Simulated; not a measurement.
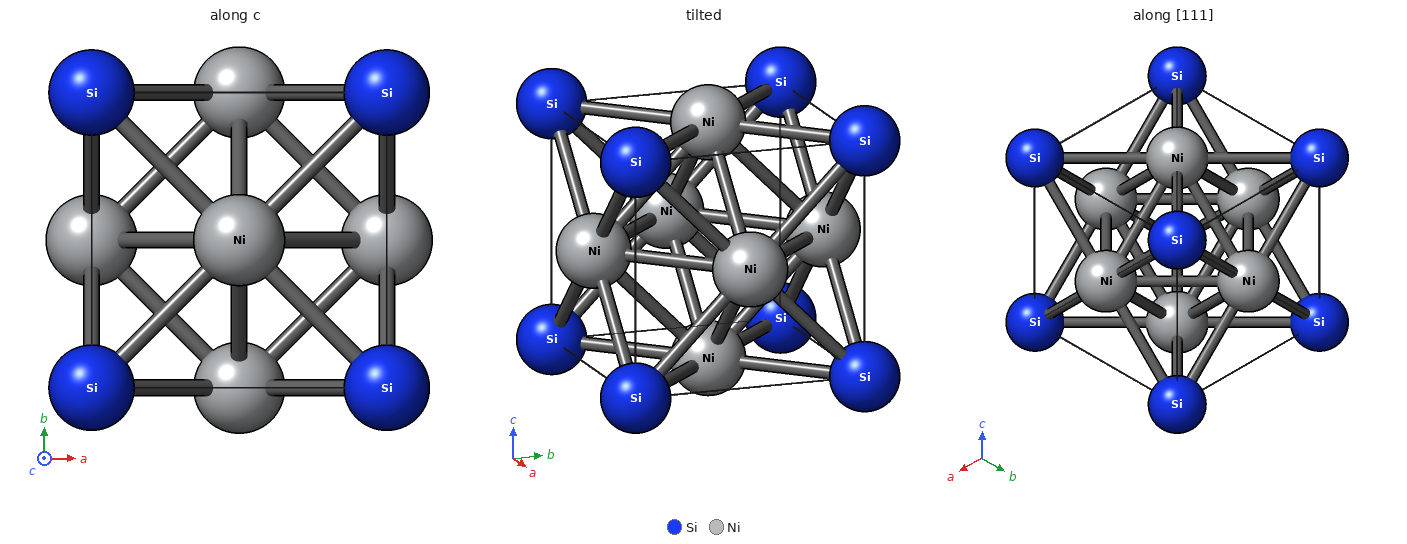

Structure drawing (ball-and-stick), viewed along the c axis, slightly off an axis and along [111]. The conventional unit cell is drawn as a box.

> What is the formula unit?

SiNi$_{3}$. The cell holds 1 Si, 3 Ni, counting shared atoms by their share.

> Which Bravais lattice does it have?

Primitive cubic.

> Which of the 230 space groups is it?

Pm-3m (No. 221), with Si on 1a and Ni on 3c.

> Identify the structure type.

Cu₃Au (L1₂) type.

> How do the bonded atoms link up through the crystal?

The bonds build a three-dimensional framework.

The model was built from a structure as deposited in the Crystallography Open Database. The geometry was optimised with the program, DFT PBEsol, scalar-relativistic, plane waves, PAW.

Time and hardware: the PBEsol cell relaxation behind this (8 atoms in its input) took 9.6 min (wall time) on 2 threads of AMD EPYC 7R43 (Zen 3), with a peak memory of 1.3 GiB. The host was shared, and the program was a development build.
